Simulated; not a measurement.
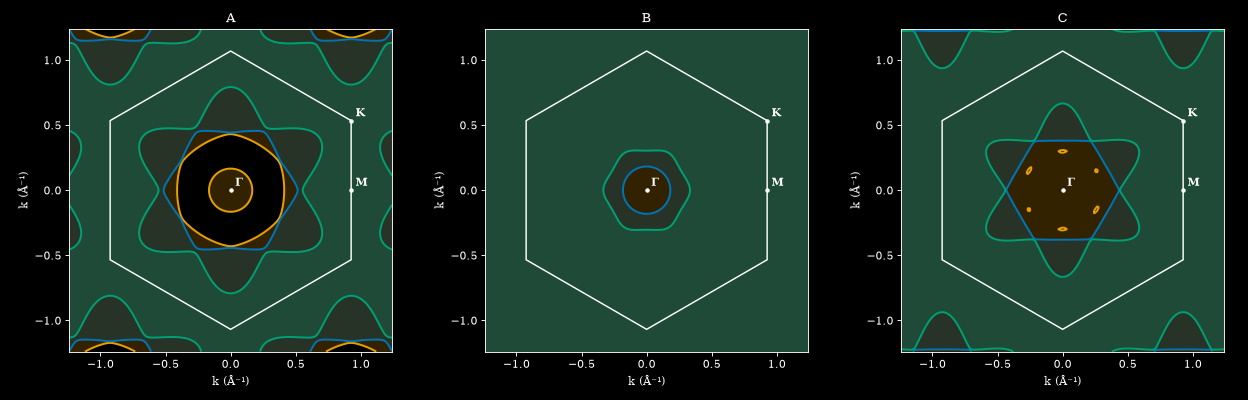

Constant-energy contours of a Te₂Rh monolayer (space group of the slab cell P-3m1) at the Fermi level, 0.25 eV below it and 0.25 eV above it, in shuffled order (rigid bands, one colour a band; states under the level are shaded).

Theory: DFT PBE, scalar-relativistic, plane waves, PAW; levels and slopes on a dense k mesh at the converged density. No spin polarisation. Mesh 54×54×1, interpolated with the band slopes. Cell and positions as given, without relaxation (largest force 0.4 eV/Å).

**Order the panels by energy.**

A lies 0.25 eV below, C is the Fermi surface and B lies 0.25 eV above: electron regions grow and hole regions shrink with energy.

Spin-orbit coupling is left out; with Te and Rh it can split, shift or remove sheets. The Fermi level moves by 0.015 eV between the self-consistent and the finer mesh, more than the depth of the shallowest pocket, which is therefore unsettled, and so is the density of states. Necks and pockets thinner than about two mesh steps aren't resolved, so separate pockets may in truth be joined.

Timing: the run behind this (3 atoms in its input) took 1.8 min (wall time) on one thread of Arm Neoverse V1, with a peak memory of 1 GiB. Launch command: `dft run input.yaml --threads 1 --pin off --max-ram 3072MiB --backend cpu --events-out ev --progress --plain --runs-dir out`. The host was shared, so the time is rough. The program was a development build.
